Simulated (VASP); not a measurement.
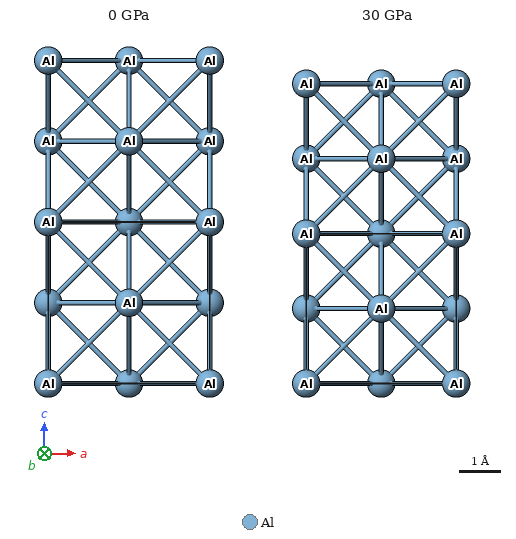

Solid Al (set up in Fm-3m), relaxed (cell and atoms) at several target pressures. The picture shows the first and the last member. A ball-and-stick model of the conventional cell (4 times the calculation's cell), repeated 1 × 1 × 2 with one cell outlined, seen along the b axis. Lengths and directions refer to the drawn axes.

Computed with VASP 6.6.1: PBEsol, VASP PAW PBE potentials, recommended. Settings: plane-wave cutoff 600 eV; k-point mesh 11 × 11 × 11; occupations fermi-dirac; smearing width 0.05 eV; no spin polarisation.

```
pressure (GPa)  volume (Å³/atom)  a (Å)
             0            16.215  4.018
             2                 ?      ?
             5            15.370  3.947
            10            14.712  3.890
            20            13.709  3.799
            30            12.971  3.730
```

Estimate the missing row from the others, and compare with the calculation.

Answer. Murnaghan's form V = V₀(1 + B′P/B₀)^(−1/B′), with V₀ = 16.215 Å³ from the row at zero pressure, fits the other rows with B₀ = 84.4 GPa and B′ = 3.89 (largest miss 0.003 Å³). At 2 GPa it gives 16.215 × (1 + 3.89 × 2/84.4)^(−1/3.89) = 15.852 Å³ per atom. The calculation gives 15.849 Å³/atom (a = 3.987 Å). The estimate is 0.003 Å³/atom too high. From the first member to the last: Al–Al 2.841 → 2.637 Å.

The whole series:

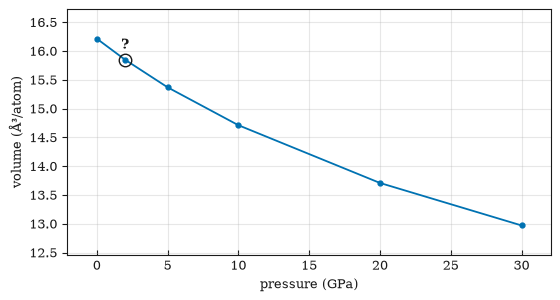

Run times: 6 timed runs behind this (PBEsol cell relaxation) needed 3.9 to 9.6 s of wall time each (median 5.7 s), on one MPI rank of Intel Xeon 6975P-C (Granite Rapids). Launch command: `mpirun -np 1 vasp_std > vasp.out`. The hosts were shared with other jobs, which can slow a run.
